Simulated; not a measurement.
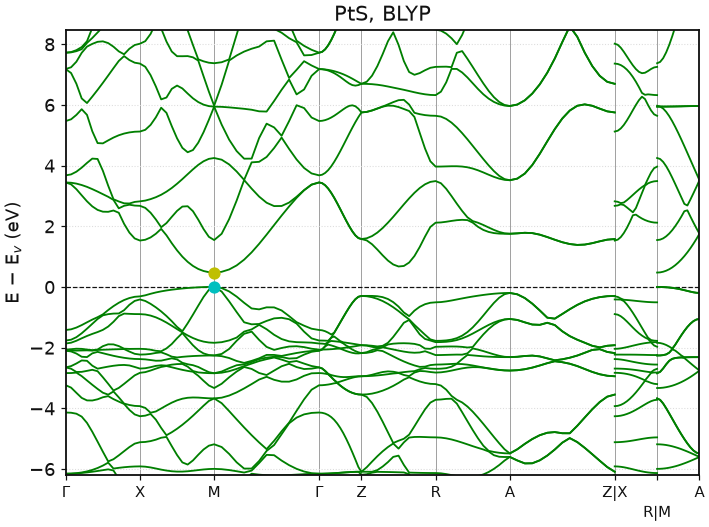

What does this figure show?

Band structure of PtS, space group P4_2/mmc, 4 atoms in the cell (a = 3.494 Å, c = 6.116 Å (tetragonal axes)). Computed with an electronic-structure code: BLYP, built-in PAW, no spin polarisation, no spin-orbit coupling, 8×8×5 k mesh, 420 eV cutoff, Fermi-Dirac smearing of 0.05 eV. Energies are counted from the top of the valence band.

The bands leave a gap. The gap along this path is 0.47 eV and direct: both edges lie at M. Two bands meet at the valence-band top at M: it is doubly degenerate (spin aside). The top valence band spans 1.6 eV and the lowest conduction band 3.0 eV. The direct gaps are 2.62 eV at R, 1.84 eV at X and 4.86 eV at Γ.

Spin-orbit coupling is left out, which matters for Pt. The PAW data sets were made with another functional. LDA, GGA and most meta-GGA functionals understate gaps. The cell is at 10 GPa in this functional. The cell comes from a database of computed structures, and whether it is the stable form of this composition wasn't checked.

Cost: a run of the BLYP band structure behind this (4 atoms in its input) needed 9.3 s (wall time) on one thread of Intel Xeon at 2.3 GHz, with a peak memory of 0.43 GiB. The host was shared with other jobs. The program was a development build.
